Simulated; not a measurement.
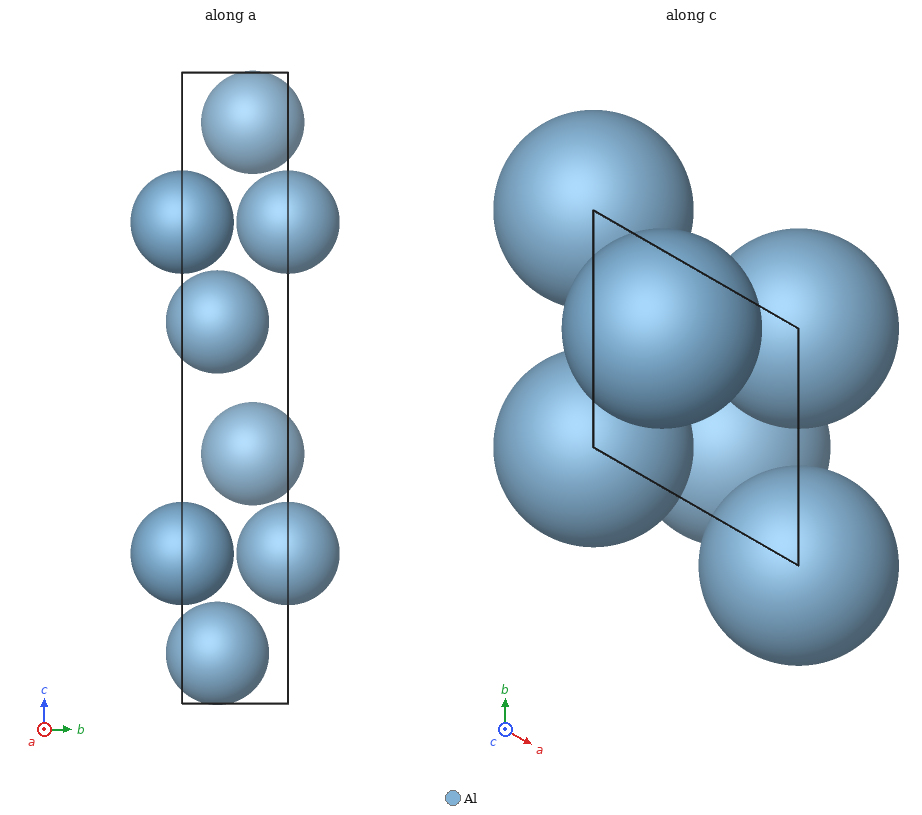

Drawn in the space-filling manner and seen along the a axis and along the c axis. The box is the conventional unit cell; atoms on or close to its faces, edges and corners are drawn wherever they repeat.

Al, space group P-3m1 (No. 164), a = 2.86 Å, b = 2.86 Å, c = 14.77 Å, α = 90.00°, β = 90.00°, γ = 120.00°.

Method used: unnamed code, DFT PBEsol, scalar-relativistic, plane waves, PAW. It ran with cutoff 420 eV, k-points about 0.13 Å⁻¹ apart, Gaussian smearing of 0.15 eV, no spin polarisation.

### How large a gap does the method give, if there is one?

A metal: bands cross the Fermi level.

### Which way would the volume go on relaxing?

The computed pressure is -3.4 GPa (stretched: it would shrink).

Provenance: a structure as deposited in the Crystallography Open Database. The cell was then strained or its atoms displaced on purpose. An electronic-structure calculation with the program was run on it.

Time and hardware: the PBEsol single point behind this (6 atoms in its input) took 3.6 s of wall time on 2 threads of Intel Xeon 6975P-C (Granite Rapids), with a peak memory of 0.53 GiB. The host was shared, so the time is rough. The program was a development build.
